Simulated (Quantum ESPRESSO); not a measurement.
# Te2Mo in Quantum ESPRESSO: further runs

Aim: see how the results for Te2Mo move with the level of theory and the settings. Levels: LDA, PBEsol. Tasks: band structure.

Everything below comes from runs of Quantum ESPRESSO 7.5. Logs are shortened: lines on timing, memory, paths and dates and some standing lists are left out, and cuts for length are marked.

### Step 1. The slab as given

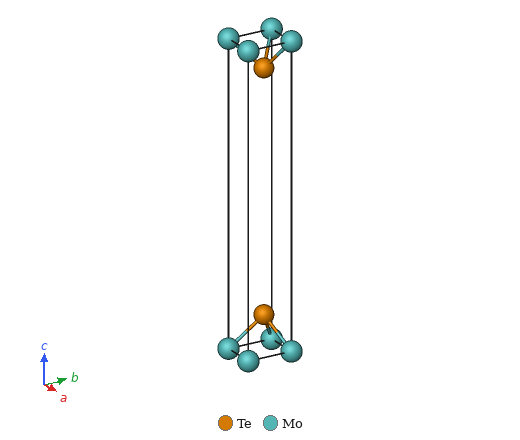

The structure, seen slightly off an axis (tellurium orange, molybdenum teal).

### Step 2. Band structure, LDA

The input, pw.in:

```
&CONTROL
  calculation = 'scf'
  prefix = 'pwscf'
  outdir = './tmp'
  pseudo_dir = './pseudo'
  tprnfor = .true.
  tstress = .true.
  disk_io = 'low'
/
&SYSTEM
  ibrav = 0
  celldm(1) = 8
  nat = 3
  ntyp = 2
  ecutwfc = 45
  ecutrho = 360
  nbnd = 20
  occupations = 'smearing'
  smearing = 'fd'
  degauss = 0.00367493
/
&ELECTRONS
  conv_thr = 6d-10
  electron_maxstep = 120
  mixing_beta = 0.5
/
ATOMIC_SPECIES
Te   127.6000 te_lda_v1.uspp.F.UPF
Mo    95.9500 mo_lda_v1.uspp.F.UPF
CELL_PARAMETERS alat
  0.8409831197957   0.0000000000000   0.0000000000000
 -0.4204915598979   0.7283127458944   0.0000000000000
  0.0000000000000   0.0000000000000   4.1394587339883
ATOMIC_POSITIONS crystal
Te     0.3333333333    0.6666666667    0.1021445500
Te     0.3333333333    0.6666666667    0.8978554500
Mo     0.0000000000    0.0000000000    0.0000000000
K_POINTS automatic
9 9 2 0 0 0
```

The input, bands.in:

```
&CONTROL
  calculation = 'bands'
  prefix = 'pwscf'
  outdir = './tmp'
  pseudo_dir = './pseudo'
  disk_io = 'low'
  verbosity = 'high'
/
&SYSTEM
  ibrav = 0
  celldm(1) = 8
  nat = 3
  ntyp = 2
  ecutwfc = 45
  ecutrho = 360
  nbnd = 20
  occupations = 'smearing'
  smearing = 'fd'
  degauss = 0.00367493
/
&ELECTRONS
  conv_thr = 1d-08
  electron_maxstep = 120
  mixing_beta = 0.5
  diago_full_acc = .true.
  startingwfc = 'random'
/
ATOMIC_SPECIES
Te   127.6000 te_lda_v1.uspp.F.UPF
Mo    95.9500 mo_lda_v1.uspp.F.UPF
CELL_PARAMETERS alat
  0.8409831197957   0.0000000000000   0.0000000000000
 -0.4204915598979   0.7283127458944   0.0000000000000
  0.0000000000000   0.0000000000000   4.1394587339883
ATOMIC_POSITIONS crystal
Te     0.3333333333    0.6666666667    0.1021445500
Te     0.3333333333    0.6666666667    0.8978554500
Mo     0.0000000000    0.0000000000    0.0000000000
K_POINTS crystal
60
 0.0000000000  0.0000000000  0.0000000000 1
 0.0555555556  0.0000000000  0.0000000000 1
 0.1111111111  0.0000000000  0.0000000000 1
 0.1666666667  0.0000000000  0.0000000000 1
 0.2222222222  0.0000000000  0.0000000000 1
 0.2777777778  0.0000000000  0.0000000000 1
 0.3333333333  0.0000000000  0.0000000000 1
 0.3888888889  0.0000000000  0.0000000000 1
 0.4444444444  0.0000000000  0.0000000000 1
 0.5000000000  0.0000000000  0.0000000000 1
 0.4666666667  0.0666666667  0.0000000000 1
 0.4333333333  0.1333333333  0.0000000000 1
 0.4000000000  0.2000000000  0.0000000000 1
 0.3666666667  0.2666666667  0.0000000000 1
 0.3333333333  0.3333333333  0.0000000000 1
 0.3030303030  0.3030303030  0.0000000000 1
 0.2727272727  0.2727272727  0.0000000000 1
 0.2424242424  0.2424242424  0.0000000000 1
 0.2121212121  0.2121212121  0.0000000000 1
 0.1818181818  0.1818181818  0.0000000000 1
 0.1515151515  0.1515151515  0.0000000000 1
 0.1212121212  0.1212121212  0.0000000000 1
 0.0909090909  0.0909090909  0.0000000000 1
 0.0606060606  0.0606060606  0.0000000000 1
 0.0303030303  0.0303030303  0.0000000000 1
 0.0000000000  0.0000000000  0.0000000000 1
 0.0000000000  0.0000000000  0.5000000000 1
 0.0500000000  0.0000000000  0.5000000000 1
 0.1000000000  0.0000000000  0.5000000000 1
 0.1500000000  0.0000000000  0.5000000000 1
 0.2000000000  0.0000000000  0.5000000000 1
 0.2500000000  0.0000000000  0.5000000000 1
 0.3000000000  0.0000000000  0.5000000000 1
 0.3500000000  0.0000000000  0.5000000000 1
 0.4000000000  0.0000000000  0.5000000000 1
 0.4500000000  0.0000000000  0.5000000000 1
 0.5000000000  0.0000000000  0.5000000000 1
 0.4722222222  0.0555555556  0.5000000000 1
 0.4444444444  0.1111111111  0.5000000000 1
 0.4166666667  0.1666666667  0.5000000000 1
 0.3888888889  0.2222222222  0.5000000000 1
 0.3611111111  0.2777777778  0.5000000000 1
 0.3333333333  0.3333333333  0.5000000000 1
 0.3076923077  0.3076923077  0.5000000000 1
 0.2820512821  0.2820512821  0.5000000000 1
 0.2564102564  0.2564102564  0.5000000000 1
 0.2307692308  0.2307692308  0.5000000000 1
 0.2051282051  0.2051282051  0.5000000000 1
 0.1794871795  0.1794871795  0.5000000000 1
 0.1538461538  0.1538461538  0.5000000000 1
 0.1282051282  0.1282051282  0.5000000000 1
 0.1025641026  0.1025641026  0.5000000000 1
 0.0769230769  0.0769230769  0.5000000000 1
 0.0512820513  0.0512820513  0.5000000000 1
 0.0256410256  0.0256410256  0.5000000000 1
 0.0000000000  0.0000000000  0.5000000000 1
 0.5000000000  0.0000000000  0.5000000000 1
 0.5000000000  0.0000000000  0.0000000000 1
 0.3333333333  0.3333333333  0.0000000000 1
 0.3333333333  0.3333333333  0.5000000000 1
```

Potentials or basis: GBRV 1.5 LDA.

Started as:

```console
$ OMP_NUM_THREADS=1 mpirun -n 2 pw.x -nk 2 -in pw.in > pw.out
$ OMP_NUM_THREADS=1 mpirun -n 2 pw.x -nk 2 -in bands.in > bands.out
```

pw.out:

```text
This program is part of the open-source Quantum ESPRESSO suite
     for quantum simulation of materials; please cite
[... 6 lines left out ...]
     using ibrav=0 with symmetry is DISCOURAGED, use correct ibrav instead

     K-points division:     npool     =       2
     Subspace diagonalization in iterative solution of the eigenvalue problem:
     a serial algorithm will be used

     G-vector sticks info
     --------------------
     sticks:   dense  smooth     PW     G-vecs:    dense   smooth      PW
     Sum        1135     559    163               149835    52935    8651

     Using Slab Decomposition

     bravais-lattice index     =            0
     lattice parameter (alat)  =       8.0000  a.u.
     unit-cell volume          =    1298.1316 (a.u.)^3
     number of atoms/cell      =            3
     number of atomic types    =            2
     number of electrons       =        26.00
     number of Kohn-Sham states=           20
     kinetic-energy cutoff     =      45.0000  Ry
     charge density cutoff     =     360.0000  Ry
     scf convergence threshold =      6.0E-10
     mixing beta               =       0.5000
     number of iterations used =            8  plain     mixing
     Exchange-correlation= SLA  PZ   NOGX NOGC
                           (   1   1   0   0   0   0   0)

     celldm(1)=   8.000000  celldm(2)=   0.000000  celldm(3)=   0.000000
     celldm(4)=   0.000000  celldm(5)=   0.000000  celldm(6)=   0.000000

     crystal axes: (cart. coord. in units of alat)
               a(1) = (   0.840983   0.000000   0.000000 )
               a(2) = (  -0.420492   0.728313   0.000000 )
               a(3) = (   0.000000   0.000000   4.139459 )

     reciprocal axes: (cart. coord. in units 2 pi/alat)
               b(1) = (  1.189085  0.686518 -0.000000 )
               b(2) = (  0.000000  1.373037  0.000000 )
               b(3) = (  0.000000 -0.000000  0.241577 )

     PseudoPot. # 1 for Te read from file:
     te_lda_v1.uspp.F.UPF
     Pseudo is Ultrasoft + core correction, Zval =  6.0
     Generated by new atomic code, or converted to UPF format
     Using radial grid of  891 points,  5 beta functions with:
                l(1) =   0
                l(2) =   0
                l(3) =   1
                l(4) =   1
                l(5) =   2
     Q(r) pseudized with  6 coefficients,  rinner =    1.800   1.800   1.800
                                                       1.800   1.800

     PseudoPot. # 2 for Mo read from file:
     mo_lda_v1.uspp.F.UPF
     Pseudo is Ultrasoft + core correction, Zval = 14.0
     Generated by new atomic code, or converted to UPF format
     Using radial grid of  889 points,  6 beta functions with:
                l(1) =   0
                l(2) =   0
                l(3) =   1
                l(4) =   1
                l(5) =   2
                l(6) =   2
     Q(r) pseudized with  6 coefficients,  rinner =    1.000   1.000   1.000
                                                       1.000   1.000

     atomic species   valence    mass     pseudopotential
     Te                6.00   127.60000     Te( 1.00)
     Mo               14.00    95.95000     Mo( 1.00)

     12 Sym. Ops. (no inversion) found

   Cartesian axes

     site n.     atom                  positions (alat units)
         1        Te     tau(   1) = (  -0.0000000   0.4855418   0.4228231  )
         2        Te     tau(   2) = (  -0.0000000   0.4855418   3.7166356  )
         3        Mo     tau(   3) = (   0.0000000   0.0000000   0.0000000  )

     number of k points=    24  Fermi-Dirac smearing, width (Ry)=  0.0037
                       cart. coord. in units 2pi/alat
        k(    1) = (   0.0000000   0.0000000   0.0000000), wk =   0.0123457
        k(    2) = (   0.0000000   0.0000000  -0.1207887), wk =   0.0123457
        k(    3) = (   0.0000000   0.1525596   0.0000000), wk =   0.0740741
        k(    4) = (   0.0000000   0.1525596  -0.1207887), wk =   0.0740741
        k(    5) = (   0.0000000   0.3051192   0.0000000), wk =   0.0740741
        k(    6) = (   0.0000000   0.3051192  -0.1207887), wk =   0.0740741
[... 16 lines left out ...]
        k(   23) = (   0.3963615   0.6865183   0.0000000), wk =   0.0246914
        k(   24) = (   0.3963615   0.6865183  -0.1207887), wk =   0.0246914

     Dense  grid:   149835 G-vectors     FFT dimensions: (  45,  45, 216)

     Smooth grid:    52935 G-vectors     FFT dimensions: (  30,  30, 144)

     Initial potential from superposition of free atoms

     starting charge      25.9988, renormalised to      26.0000

     negative rho (up, down):  8.445E-04 0.000E+00
     Starting wfcs are   21 randomized atomic wfcs

     Self-consistent Calculation

     iteration #  1     ecut=    45.00 Ry     beta= 0.50
     Davidson diagonalization with overlap
     ethr =  1.00E-02,  avg # of iterations =  5.2

     negative rho (up, down):  7.464E-04 0.000E+00

     total energy              =    -192.31984883 Ry
     estimated scf accuracy    <       0.53256230 Ry

     iteration #  2     ecut=    45.00 Ry     beta= 0.50
     Davidson diagonalization with overlap
     ethr =  2.05E-03,  avg # of iterations =  6.2

     negative rho (up, down):  2.384E-05 0.000E+00

     total energy              =    -192.19162759 Ry
     estimated scf accuracy    <       4.15274549 Ry

     iteration #  3     ecut=    45.00 Ry     beta= 0.50
     Davidson diagonalization with overlap
     ethr =  2.05E-03,  avg # of iterations =  3.3

     negative rho (up, down):  6.205E-05 0.000E+00

     total energy              =    -192.61832922 Ry
     estimated scf accuracy    <       0.01909258 Ry

     iteration #  4     ecut=    45.00 Ry     beta= 0.50
     Davidson diagonalization with overlap
     ethr =  7.34E-05,  avg # of iterations =  5.9
[... 55 lines left out ...]
     negative rho (up, down):  6.930E-04 0.000E+00

     total energy              =    -192.62070280 Ry
     estimated scf accuracy    <          2.3E-09 Ry

     iteration # 11     ecut=    45.00 Ry     beta= 0.50
     Davidson diagonalization with overlap
     ethr =  8.72E-12,  avg # of iterations =  5.2

     negative rho (up, down):  6.930E-04 0.000E+00

     total energy              =    -192.62070281 Ry
     estimated scf accuracy    <          6.3E-10 Ry

     iteration # 12     ecut=    45.00 Ry     beta= 0.50
     Davidson diagonalization with overlap
     ethr =  2.41E-12,  avg # of iterations =  2.0

     negative rho (up, down):  6.930E-04 0.000E+00

     End of self-consistent calculation

          k = 0.0000 0.0000 0.0000 (  6557 PWs)   bands (ev):

   -59.9778 -34.1746 -34.0671 -34.0671 -12.0361 -11.0680  -4.3559  -1.1189
    -1.1189  -1.0598  -0.3222  -0.3222   0.2140   3.6100   3.6100   3.8861
     3.8861   4.8296   5.3891   5.9763

          k = 0.0000 0.0000-0.1208 (  6574 PWs)   bands (ev):

   -59.9778 -34.1747 -34.0671 -34.0671 -12.0361 -11.0680  -4.3559  -1.1189
    -1.1189  -1.0598  -0.3222  -0.3222   0.2140   3.6100   3.6100   3.8861
     3.8861   4.9748   5.0776   6.4606

          k = 0.0000 0.1526 0.0000 (  6607 PWs)   bands (ev):

   -59.9768 -34.1718 -34.0809 -34.0704 -11.8727 -10.9562  -4.1756  -1.4924
    -1.4023  -0.9832  -0.5413  -0.1790   0.1842   3.0271   3.0582   3.5486
     3.7633   5.0956   5.5921   6.2746

          k = 0.0000 0.1526-0.1208 (  6622 PWs)   bands (ev):

   -59.9768 -34.1718 -34.0809 -34.0704 -11.8727 -10.9562  -4.1756  -1.4924
    -1.4023  -0.9832  -0.5413  -0.1790   0.1842   3.0270   3.0584   3.5486
     3.7633   5.2678   5.2792   6.6539

          k = 0.0000 0.3051 0.0000 (  6616 PWs)   bands (ev):

   -59.9743 -34.1644 -34.1155 -34.0785 -11.4136 -10.6441  -3.7295  -2.3947
    -2.1030  -1.0076  -0.6169  -0.3953  -0.0482   2.1927   2.7148   2.8852
     4.0309   5.5985   6.1504   6.7507
[... 93 lines left out ...]
   -59.9689 -34.1664 -34.1482 -34.1213 -10.0203  -9.7193  -4.1485  -3.7682
    -2.6238  -2.2219  -2.0624  -0.9350   0.3981   1.8926   2.6478   2.7040
     4.3714   5.3406   6.9040   7.6162

          k = 0.2642 0.6102-0.1208 (  6632 PWs)   bands (ev):

   -59.9689 -34.1664 -34.1482 -34.1213 -10.0203  -9.7193  -4.1485  -3.7682
    -2.6238  -2.2219  -2.0624  -0.9350   0.3981   1.8926   2.6478   2.7040
     4.3714   5.3406   6.9042   7.6062

          k = 0.3964 0.6865 0.0000 (  6645 PWs)   bands (ev):

   -59.9684 -34.1559 -34.1467 -34.1402  -9.8650  -9.6120  -3.8918  -3.7489
    -3.1853  -2.3288  -2.3041  -1.0795   0.5966   1.6339   2.4821   3.0974
     4.6219   5.6381   5.7042   7.9172

          k = 0.3964 0.6865-0.1208 (  6636 PWs)   bands (ev):

   -59.9684 -34.1559 -34.1467 -34.1402  -9.8650  -9.6120  -3.8918  -3.7489
    -3.1853  -2.3288  -2.3041  -1.0795   0.5966   1.6339   2.4821   3.0974
     4.6219   5.6381   5.7042   7.9155

     the Fermi energy is     1.1172 ev

!    total energy              =    -192.62070281 Ry
     estimated scf accuracy    <          1.6E-10 Ry
     smearing contrib. (-TS)   =      -0.00000015 Ry
     internal energy E=F+TS    =    -192.62070266 Ry

     The total energy is F=E-TS. E is the sum of the following terms:
     one-electron contribution =    -694.23484533 Ry
     hartree contribution      =     348.80964878 Ry
     xc contribution           =     -48.09526597 Ry
     ewald contribution        =     200.89975986 Ry

     convergence has been achieved in  12 iterations

     negative rho (up, down):  6.930E-04 0.000E+00

     Forces acting on atoms (cartesian axes, Ry/au):

     atom    1 type  1   force =    -0.00000000    0.00000000   -0.01091959
     atom    2 type  1   force =     0.00000000    0.00000000    0.01091959
     atom    3 type  2   force =    -0.00000000   -0.00000000    0.00000000

     Total force =     0.015443     Total SCF correction =     0.000008

     Computing stress (Cartesian axis) and pressure

     negative rho (up, down):  6.930E-04 0.000E+00
          total   stress  (Ry/bohr**3)                   (kbar)     P=      -14.40
  -0.00011682  -0.00000000   0.00000000          -17.18       -0.00        0.00
  -0.00000000  -0.00011682   0.00000000           -0.00      -17.18        0.00
   0.00000000   0.00000000  -0.00005997            0.00        0.00       -8.82

=------------------------------------------------------------------------------=
   JOB DONE.
=------------------------------------------------------------------------------=
```

It took 71 s on 2 MPI ranks of Intel Xeon 6975P-C (Granite Rapids), shared host; peak memory 0.74 GiB.

Results:

* Free energy: -2620.7382 eV
* Largest force: 0.281 eV/Å
* Band gap on the k mesh: 1.04 eV, direct
* Band gap along the path: 1.04 eV, direct

Forces on the atoms (eV/Å):
```
Te   0.000  0.000 -0.281
Te   0.000  0.000  0.281
Mo   0.000  0.000  0.000
```

Levels at the corners of the path, in eV from the valence-band top:
```csv
point,band 11,band 12,band 13,band 14,band 15,band 16
Γ,-0.92,-0.92,-0.38,3.01,3.01,3.29
M,-1.57,-0.71,-0.37,1.39,1.70,3.24
K,-2.90,-1.68,0.00,1.04,1.89,2.50
Γ,-0.92,-0.92,-0.38,3.01,3.01,3.29
A,-0.92,-0.92,-0.38,3.01,3.01,3.29
L,-1.57,-0.71,-0.37,1.39,1.70,3.24
H,-2.90,-1.68,0.00,1.04,1.89,2.50
A,-0.92,-0.92,-0.38,3.01,3.01,3.29
L,-1.57,-0.71,-0.37,1.39,1.70,3.24
M,-1.57,-0.71,-0.37,1.39,1.70,3.24
K,-2.90,-1.68,0.00,1.04,1.89,2.50
H,-2.90,-1.68,0.00,1.04,1.89,2.50
```

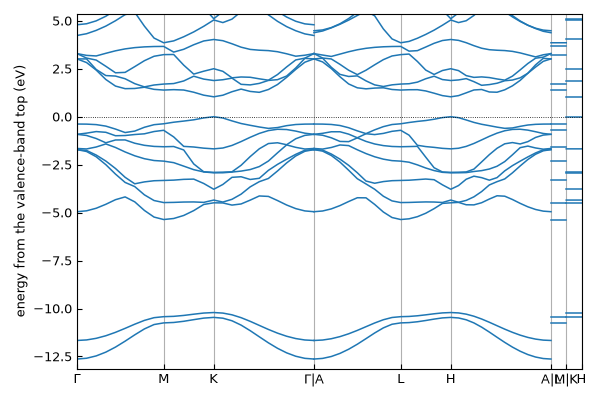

Bands along the path. Deeper bands lie below the picture.

Caveat: spin-orbit coupling is left out, which moves the levels of the heavy elements.

### Step 3. Band structure, PBEsol

Edit pw.in of step 2 so:

```diff
@@ -27,4 +27,4 @@
 ATOMIC_SPECIES
-Te   127.6000 te_lda_v1.uspp.F.UPF
-Mo    95.9500 mo_lda_v1.uspp.F.UPF
+Te   127.6000 te_pbesol_v1.uspp.F.UPF
+Mo    95.9500 mo_pbesol_v1.uspp.F.UPF
 CELL_PARAMETERS alat
```

Edit bands.in of step 2 so:

```diff
@@ -28,4 +28,4 @@
 ATOMIC_SPECIES
-Te   127.6000 te_lda_v1.uspp.F.UPF
-Mo    95.9500 mo_lda_v1.uspp.F.UPF
+Te   127.6000 te_pbesol_v1.uspp.F.UPF
+Mo    95.9500 mo_pbesol_v1.uspp.F.UPF
 CELL_PARAMETERS alat
```

Potentials or basis: GBRV 1.5 PBEsol.

Started as:

```console
$ OMP_NUM_THREADS=1 mpirun -n 2 pw.x -nk 2 -in pw.in > pw.out
$ OMP_NUM_THREADS=1 mpirun -n 2 pw.x -nk 2 -in bands.in > bands.out
```

It took 74 s on 2 MPI ranks of Intel Xeon 6975P-C (Granite Rapids), shared host; peak memory 0.72 GiB.

Results (log left out):

```yaml
Free_energy: -2615.7927 eV
Largest_force: 0.058 eV/Å
Band_gap_on_the_k_mesh: 1.04 eV, direct
Band_gap_along_the_path: 1.04 eV, direct
```

Forces on the atoms (eV/Å):
```
Te   0.000  0.000 -0.058
Te   0.000  0.000  0.058
Mo   0.000  0.000  0.000
```

Stress tensor (GPa, compression positive):
```
-1.05  0.00  0.00
 0.00 -1.05  0.00
 0.00  0.00 -0.21
```

Levels at the corners of the path, in eV from the valence-band top:
| point | band 10 | band 11 | band 12 | band 13 | band 14 | band 15 | band 16 | band 17 |
| --- | --- | --- | --- | --- | --- | --- | --- | --- |
| Γ | -1.66 | -0.93 | -0.93 | -0.39 | 3.03 | 3.03 | 3.31 | 3.31 |
| M | -2.33 | -1.58 | -0.74 | -0.37 | 1.39 | 1.71 | 3.25 | 3.67 |
| K | -2.96 | -2.93 | -1.69 | 0.00 | 1.04 | 1.88 | 2.51 | 4.05 |
| Γ | -1.66 | -0.93 | -0.93 | -0.39 | 3.03 | 3.03 | 3.31 | 3.31 |
| A | -1.66 | -0.93 | -0.93 | -0.39 | 3.03 | 3.03 | 3.31 | 3.31 |
| L | -2.33 | -1.58 | -0.74 | -0.37 | 1.39 | 1.71 | 3.25 | 3.67 |
| H | -2.96 | -2.93 | -1.69 | 0.00 | 1.04 | 1.88 | 2.51 | 4.05 |
| A | -1.66 | -0.93 | -0.93 | -0.39 | 3.03 | 3.03 | 3.31 | 3.31 |
| L | -2.33 | -1.58 | -0.74 | -0.37 | 1.39 | 1.71 | 3.25 | 3.67 |
| M | -2.33 | -1.58 | -0.74 | -0.37 | 1.39 | 1.71 | 3.25 | 3.67 |
| K | -2.96 | -2.93 | -1.69 | 0.00 | 1.04 | 1.88 | 2.51 | 4.05 |
| H | -2.96 | -2.93 | -1.69 | 0.00 | 1.04 | 1.88 | 2.51 | 4.05 |

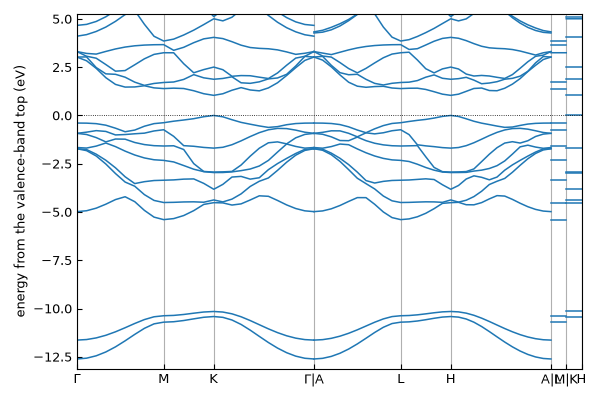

Bands along the path. Deeper bands lie below the picture.

Caveat: spin-orbit coupling is left out, which moves the levels of the heavy elements. Expect the measured gap to be larger: semilocal functionals such as PBEsol lack the derivative discontinuity.
